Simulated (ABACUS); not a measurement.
Electronic-structure run of MnS (part 1 of 2)

The run: band-structure run of MnS (F-43m, 2 atoms in the cell). Method and program: Kohn-Sham DFT of a periodic cell, PBEsol, PseudoDojo NC SR 0.5 PBE standard, spin-polarised (ABACUS 3.10.1).

The structure derives from a Materials Project entry.

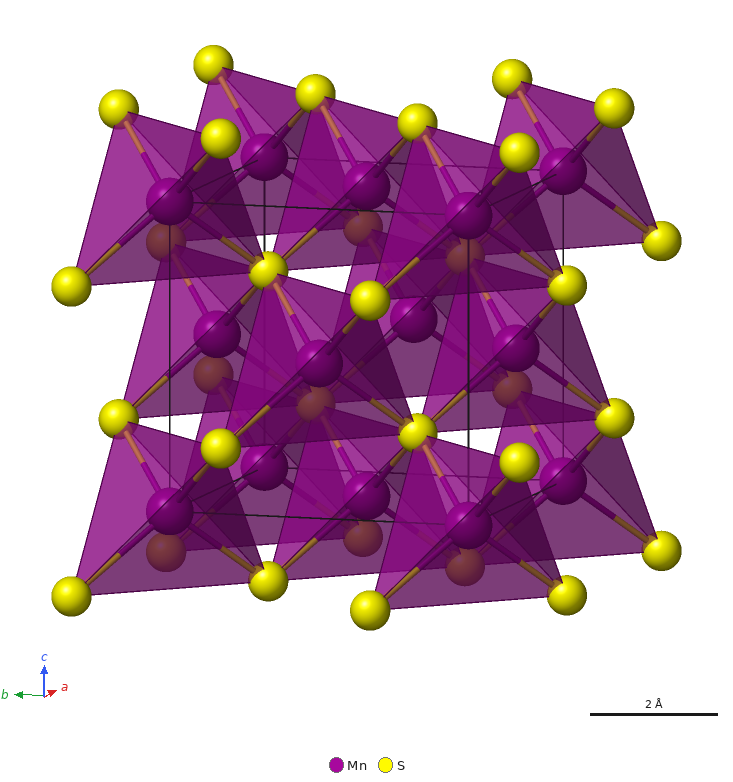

*The structure as given in the input (polyhedral view of the cell 4 times as large as that of the calculation, set on its symmetry axes, seen at an oblique angle; polyhedra are completed across the faces of the cell).*

Input:
```
INPUT_PARAMETERS
suffix              MnS
calculation         scf
basis_type          pw
pseudo_dir          ./
symmetry            1
dft_functional      pbesol
ecutwfc             97
pseudo_rcut         7
nspin               2
nbands              23
ks_solver           dav
smearing_method     fd
smearing_sigma      0.00367493
scf_thr             1e-08
scf_nmax            100
mixing_type         broyden
mixing_beta         0.4
cal_force           1
cal_stress          1
out_chg             1
kpar                4
```

File STRU:
```
ATOMIC_SPECIES
Mn 54.9380 Mn.upf
S 32.0600 S.upf

LATTICE_CONSTANT
1.8897261246

LATTICE_VECTORS
0.0000000000 2.4734634191 2.4734634191
2.4734634191 0.0000000000 2.4734634191
2.4734634191 2.4734634191 0.0000000000

ATOMIC_POSITIONS
Cartesian

Mn
0.0
1
0.0000000000 0.0000000000 0.0000000000 1 1 1 mag 4

S
0.0
1
3.7101951286 3.7101951286 3.7101951286 1 1 1 mag 0
```

File KPT:
```
K_POINTS
0
Gamma
7 7 7 0 0 0
```

Machine: 4 threads of Intel Xeon (Granite Rapids), 32 GiB of memory available, shared host.

Command:
```bash
OMP_NUM_THREADS=1 mpirun -np 4 abacus > log
```

Output:
```
ABACUS v3.10.1

               Atomic-orbital Based Ab-initio Computation at UStc

 ------------------------------------------------------------------------------------

 READING GENERAL INFORMATION
                           global_out_dir = OUT.MnS/
                           global_in_card = INPUT
                               pseudo_dir = ./
                              orbital_dir =
                                    DSIZE = 4
                                    GSIZE = 1

 READING UNITCELL INFORMATION
                                    ntype = 2
                  lattice constant (Bohr) = 1.88973
              lattice constant (Angstrom) = 1

 READING ATOM TYPE 1
                               atom label = Mn
                      L=0, number of zeta = 1
                      L=1, number of zeta = 1
                      L=2, number of zeta = 1
             number of atom for this type = 1
               magnetization of element 1 = 4

 READING ATOM TYPE 2
                               atom label = S
                      L=0, number of zeta = 1
                      L=1, number of zeta = 1
                      L=2, number of zeta = 1
             number of atom for this type = 1
               magnetization of element 2 = 0

                        TOTAL ATOM NUMBER = 2
CARTESIAN COORDINATES ( UNIT =       1.889726124600 Bohr ).
    atom                   x                   y                   z     mag                  vx                  vy                  vz
tauc_Mn1            0.0000000000        0.0000000000        0.0000000000  4.0000        0.0000000000        0.0000000000        0.0000000000
tauc_S1            3.7101951286        3.7101951286        3.7101951286  0.0000        0.0000000000        0.0000000000        0.0000000000

                          Volume (Bohr^3) = 204.241
                             Volume (A^3) = 30.2654

 Lattice vectors: (Cartesian coordinate: in unit of a_0)
                   +0            +2.47346            +2.47346
             +2.47346                  +0            +2.47346
             +2.47346            +2.47346                  +0
 Reciprocal vectors: (Cartesian coordinate: in unit of 2 pi/a_0)
            -0.202146           +0.202146           +0.202146
            +0.202146           -0.202146           +0.202146
            +0.202146           +0.202146           -0.202146
 The esolver type has been set to : ksdft_pw

                PAO radial cut off (Bohr) = 7

 Read in pseudopotential file is Mn.upf
                     pseudopotential type = NC
          exchange-correlation functional = PBE
                 nonlocal core correction = 1
                        valence electrons = 15
                                     lmax = 2
                           number of zeta = 4
                     number of projectors = 6
                           L of projector = 0
                           L of projector = 0
                           L of projector = 1
                           L of projector = 1
                           L of projector = 2
                           L of projector = 2
 XC functional updated to : pbesol
          exchange-correlation functional = PBESOL
                PAO radial cut off (Bohr) = 7

 Read in pseudopotential file is S.upf
                     pseudopotential type = NC
          exchange-correlation functional = PBE
                 nonlocal core correction = 1
                        valence electrons = 6
                                     lmax = 2
                           number of zeta = 2
                     number of projectors = 6
                           L of projector = 0
                           L of projector = 0
                           L of projector = 1
                           L of projector = 1
                           L of projector = 2
                           L of projector = 2
 XC functional updated to : pbesol
          exchange-correlation functional = PBESOL
     initial pseudo atomic orbital number = 14
 The readin total magnetization is 4

 SETUP THE ELECTRONS NUMBER
            electron number of element Mn = 15
      total electron number of element Mn = 15
             electron number of element S = 6
       total electron number of element S = 6
            AUTOSET number of electrons:  = 21
                           occupied bands = 11
                                   NBANDS = 23
                                   NLOCAL = 18

%%%%%%%%%%%%%%%%%%%%%%%%%%%%%%%%%%%%%%%%%%%%%%%%%%%%%%%%%%%%%%%%%%%%%%%%%%%%%%%%%%%%%%%%%%%%%%%%%%%%%%%%%%
 Warning: the number of valence electrons in pseudopotential > 7 for Mn: [Ar] 3d5 4s2
 Pseudopotentials with additional electrons can yield (more) accurate outcomes, but may be less efficient.
 If you're confident that your chosen pseudopotential is appropriate, you can safely ignore this warning.
%%%%%%%%%%%%%%%%%%%%%%%%%%%%%%%%%%%%%%%%%%%%%%%%%%%%%%%%%%%%%%%%%%%%%%%%%%%%%%%%%%%%%%%%%%%%%%%%%%%%%%%%%%

 SETUP THE PLANE WAVE BASIS
 energy cutoff for charge/potential (unit:Ry) = 388
            fft grid for charge/potential = [ 45, 45, 45 ]
                        fft grid division = [ 1, 1, 1 ]
        big fft grid for charge/potential = [ 45, 45, 45 ]
                                     nbxx = 91125
                                     nrxx = 91125

 SETUP PLANE WAVES FOR CHARGE/POTENTIAL
                    number of plane waves = 26301
                         number of sticks = 1159

 PARALLEL PW FOR CHARGE/POTENTIAL
     PROC   COLUMNS(POT)             PW
        1           1159          26301
 --------------- sum -------------------
        1           1159          26301
                            number of |g| = 289
                                  max |g| = 34.9786
                                  min |g| = 0

----------- Double Check Mixing Parameters Begin ------------
mixing_type: broyden
mixing_beta: 0.4
mixing_gg0: 1
mixing_gg0_min: 0.1
mixing_beta_mag: 1.6
mixing_gg0_mag: 0
mixing_ndim: 8
----------- Double Check Mixing Parameters End ------------

 LATTICE VECTORS: (CARTESIAN COORDINATE: IN UNIT OF A0)
                   +0            +2.47346            +2.47346
             +2.47346                  +0            +2.47346
             +2.47346            +2.47346                  +0
                       right hand lattice = 1
                                   NORM_A = 3.49801
                                   NORM_B = 3.49801
                                   NORM_C = 3.49801
                           ALPHA (DEGREE) = 60
                           BETA  (DEGREE) = 60
                           GAMMA (DEGREE) = 60

 The lattice vectors have been changed (STRU_SIMPLE.cif)

(for optimal symmetric configuration:)
                             BRAVAIS TYPE = 3
                     BRAVAIS LATTICE NAME = 03. Cubic F (face-centered)
                                    ibrav = 3
                                    IBRAV = 3
                                  BRAVAIS = FACE CENTERED CUBIC
                       LATTICE CONSTANT A = 4.94693
Original cell was already a primitive cell.
                        ROTATION MATRICES = 48
              PURE POINT GROUP OPERATIONS = 24
                   SPACE GROUP OPERATIONS = 24
                                       C2 = 3
                                       C3 = 8
                                       C4 = 0
                                       C6 = 0
                                       S1 = 6
                                       S3 = 0
                                       S4 = 6
                                       S6 = 0
                              POINT GROUP = T_d
                                       C2 = 3
                                       C3 = 8
                                       C4 = 0
                                       C6 = 0
                                       S1 = 6
                                       S3 = 0
                                       S4 = 6
                                       S6 = 0
               POINT GROUP IN SPACE GROUP = T_d

 SETUP K-POINTS
                                    nspin = 2
                   Input type of k points = Monkhorst-Pack(Gamma)
                                   nkstot = 343
                       right hand lattice = 1
(for reciprocal lattice: )
                             BRAVAIS TYPE = 2
                     BRAVAIS LATTICE NAME = 02. Cubic I (body-centered)
                                    ibrav = 2
                       right hand lattice = 1
(for k-lattice: )
                             BRAVAIS TYPE = 2
                     BRAVAIS LATTICE NAME = 02. Cubic I (body-centered)
                                    ibrav = 2
                       right hand lattice = 1
                        ROTATION MATRICES = 48
                               nkstot_ibz = 20
K-POINTS REDUCTION ACCORDING TO SYMMETRY
     IBZ    DIRECT_X    DIRECT_Y    DIRECT_Z  WEIGHT  ibz2bz
       1  0.00000000  0.00000000  0.00000000  0.0029       0
       2  0.14285714  0.14285714  0.14285714  0.0233       1
       3  0.28571429  0.28571429  0.28571429  0.0233       2
       4  0.42857143  0.42857143  0.42857143  0.0233       3
       5  0.14285714  0.14285714  0.00000000  0.0175       8
       6  0.28571429  0.14285714  0.28571429  0.0700       9
       7  0.42857143  0.28571429  0.42857143  0.0700      10
       8 -0.42857143  0.42857143  0.42857143  0.0700      11
       9  0.42857143  0.28571429  0.28571429  0.0700      12
      10  0.28571429  0.14285714  0.14285714  0.0350      13
      11  0.28571429  0.28571429  0.00000000  0.0175      16
      12  0.42857143  0.42857143  0.14285714  0.0700      17
      13 -0.28571429  0.42857143  0.42857143  0.0700      18
      14 -0.42857143  0.28571429  0.28571429  0.0350      19
      15  0.42857143  0.42857143  0.00000000  0.0175      24
      16 -0.14285714  0.42857143  0.42857143  0.0350      25
      17  0.42857143  0.28571429  0.14285714  0.0700      66
      18 -0.42857143  0.42857143  0.28571429  0.1399      67
      19 -0.42857143  0.42857143  0.14285714  0.0700      74
      20 -0.28571429  0.42857143  0.28571429  0.0700      75

                               nkstot now = 20
[... K-POINTS DIRECT COORDINATES: 20 rows ...]

           k-point number in this process = 5
       minimum distributed K point number = 5
[... stars of the k points ...]
                             nks(nspin=2) = 10
                          nkstot(nspin=2) = 40

[... K-POINTS CARTESIAN COORDINATES: 10 rows ...]

[... K-POINTS DIRECT COORDINATES: 10 rows ...]

 SETUP PLANE WAVES FOR WAVE FUNCTIONS
     energy cutoff for wavefunc (unit:Ry) = 97
              fft grid for wave functions = [ 45, 45, 45 ]
                    number of plane waves = 3839
                         number of sticks = 313

 PARALLEL PW FOR WAVE FUNCTIONS
     PROC   COLUMNS(POT)             PW
        1            313           3839
 --------------- sum -------------------
        1            313           3839

 SETUP NONLOCAL PSEUDOPOTENTIALS IN PLANE WAVE BASIS
 Mn non-local projectors:
 projector 1 L=0
 projector 2 L=0
 projector 3 L=1
 projector 4 L=1
 projector 5 L=2
 projector 6 L=2
 S non-local projectors:
 projector 1 L=0
 projector 2 L=0
 projector 3 L=1
 projector 4 L=1
 projector 5 L=2
 projector 6 L=2
      TOTAL NUMBER OF NONLOCAL PROJECTORS = 36

 Init Non-Local PseudoPotential table :
 Init Non-Local-Pseudopotential done.

                                     npwx = 3308

 Make real space PAO into reciprocal space.
       max mesh points in Pseudopotential = 701
     dq(describe PAO in reciprocal space) = 0.01
                                    max q = 1186

 number of pseudo atomic orbitals for Mn is 4
WARNING: norm of atomic wavefunction # 3 of atomic type Mn is 0.999955, renormalized
WARNING: norm of atomic wavefunction # 4 of atomic type Mn is 0.995637, renormalized

 number of pseudo atomic orbitals for S is 2
WARNING: norm of atomic wavefunction # 1 of atomic type S is 0.999996, renormalized
WARNING: norm of atomic wavefunction # 2 of atomic type S is 0.999693, renormalized

 -------------------------------------------
 SELF-CONSISTENT
 -------------------------------------------
                                 init_chg = atomic

 PW ALGORITHM --------------- ION=   1  ELEC=   1--------------------------------
 Notice: Threshold on eigenvalues was too large.
 hsover_error=0.21 > DRHO=0.0814155
 Origin diag ethr = 0.01
 New diag ethr = 0.000387693
          total magnetism (Bohr mag/cell) = 3.12475
       absolute magnetism (Bohr mag/cell) = 3.14085
                        nelec for spin up = 12.0624
                      nelec for spin down = 8.93762

 Density error is 0.0812737049818
                          Error Threshold = 0.000387692994668
----------------------------------------------------------
     Energy           Rydberg                 eV
----------------------------------------------------------
 E_KohnSham     -239.4479973739      -3257.8571389738
 E_Harris       -238.0980983245      -3239.4908201768
 E_Fermi        0.8622431122         11.7314193868
----------------------------------------------------------

 PW ALGORITHM --------------- ION=   1  ELEC=   2--------------------------------
          total magnetism (Bohr mag/cell) = 2.41340003529
       absolute magnetism (Bohr mag/cell) = 2.53684516579
                        nelec for spin up = 11.7067000176
                      nelec for spin down = 9.29329998235

 Density error is 0.0184562049605
                          Error Threshold = 0.000387017642771
----------------------------------------------------------
     Energy           Rydberg                 eV
----------------------------------------------------------
 E_KohnSham     -239.4643321100      -3258.0793844604
 E_Harris       -239.2390970485      -3255.0149042348
 E_Fermi        0.8782491604         11.9491928445
----------------------------------------------------------

 PW ALGORITHM --------------- ION=   1  ELEC=   3--------------------------------
          total magnetism (Bohr mag/cell) = 2.04586605554
       absolute magnetism (Bohr mag/cell) = 2.17506130413
                        nelec for spin up = 11.5229330278
                      nelec for spin down = 9.47706697223

 Density error is 0.0087954923093
                          Error Threshold = 8.78866902881e-05
----------------------------------------------------------
     Energy           Rydberg                 eV
----------------------------------------------------------
 E_KohnSham     -239.4626318522      -3258.0562512657
 E_Harris       -238.9722243277      -3251.3839145907
 E_Fermi        0.8753664602         11.9099716967
----------------------------------------------------------

 PW ALGORITHM --------------- ION=   1  ELEC=   4--------------------------------
          total magnetism (Bohr mag/cell) = 1.30816058558
       absolute magnetism (Bohr mag/cell) = 1.45475853476
                        nelec for spin up = 11.1540802928
                      nelec for spin down = 9.84591970721

 Density error is 0.00395653180417
                          Error Threshold = 4.18832967109e-05
----------------------------------------------------------
     Energy           Rydberg                 eV
```
